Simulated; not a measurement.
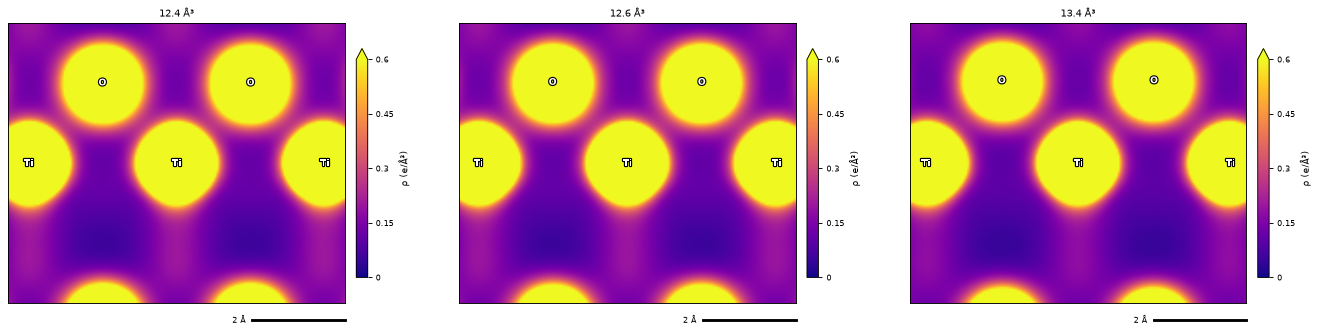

TiO. The valence charge density (pseudo) of cells scaled evenly to different volumes (given per atom above each panel), on the (110) plane of each (indices in the axes of the cell below), at one length scale and on one colour scale.

The calculation used Kohn-Sham DFT of a periodic cell, PBEsol, built-in PAW.

The largest cell:

```xyz
2
Lattice="3.0709 0.0000 0.0000 -1.5354 2.6595 0.0000 0.0000 0.0000 3.2803" Properties=species:S:1:pos:R:3 pbc="T T T"
Ti    1.5355    0.8865    0.0000
O     0.0000    0.0000    1.6402
```

| volume (Å³/atom) | Ti–O contact in the plane (Å) | ρ at its midpoint (e/Å³) | pressure (GPa) | 
| --- | --- | --- | --- |
| 12.36 | 2.352 | 0.271 | −38.5 | 
| 12.62 | 2.368 | 0.262 | −39.6 | 
| 12.88 | 2.384 | ? | ? | 
| 13.39 | 2.415 | 0.238 | −41.6 | 

What values belong in the row with question marks?

Answer. Over the known rows ln ρ falls by 2.06 per Å of Ti–O distance (a least-squares line), which gives 0.254 e/Å³ at 2.384 Å; the calculation gives 0.254 e/Å³. For the pressure, a straight line in volume between the neighbouring rows gives −40.3 GPa; the calculation gives −40.4.

Run times: 4 timed runs behind this (PBEsol single point; inputs of 2 atoms) needed 2.5 to 2.9 s of wall time each, on one thread of Intel Xeon at 2.3 GHz. Launch command: `dft run input.yaml --threads 1 --pin off --max-ram 3584MiB --backend cpu --events-out ev --progress --plain --runs-dir out`. The hosts were shared, so the times are rough. The program was a development build.
